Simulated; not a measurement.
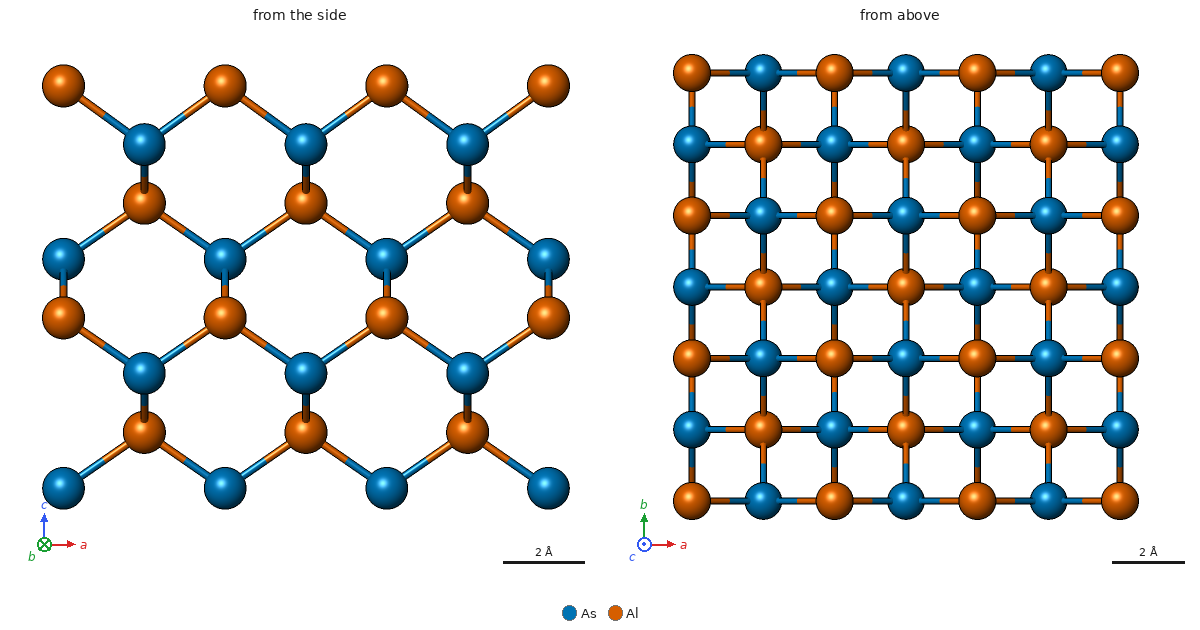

A ball-and-stick picture of a periodic slab, seen from the side and from above. The surface normal points up in side views; the vacuum is left out. 3×3 cells are drawn in the plane, with atoms at the edges repeated.

The cell holds 4 Al, 4 As. The slab was cut from bulk AlAs (F-43m).

With which atoms do the two faces end?

Answer. The top face ends in Al, the bottom face in As. The faces differ, so the slab can carry a dipole.

What is its extent along the surface normal?

Answer. About 10 Å from the lowest to the highest atom.

Give the sequence of planes from the top.

Answer. Eight planes: Al / As / Al / As / Al / As / Al / As.

Name the surface by its Miller indices.

Answer. (1 0 0).

All computed values are from DFT PBEsol, scalar-relativistic, plane waves, PAW. Settings: plane-wave cutoff 420 eV, a 7×7×1 mesh of k-points, Gaussian smearing of 0.05 eV, no spin polarisation.

What is the work function on either side?

Answer. 4.72 eV at the top and 6.13 eV at the bottom.

Provenance: a structure based on an entry of the Crystallography Open Database, from which, or from its relaxed cell, a slab was cut. The atoms were relaxed in a fixed cell with DFT PBEsol, scalar-relativistic, plane waves, PAW.

Run time: the PBEsol relaxation behind this (8 atoms in its input) took 4.5 min of wall time on one thread of Intel Xeon at 2.5 GHz (Skylake/Cascade Lake), with a peak memory of 0.63 GiB. The command was `dft run input.yaml --threads 1 --pin off --max-ram 2560MiB --backend cpu --events-out ev --progress --plain --runs-dir out`. The host was shared, and the program was a development build.
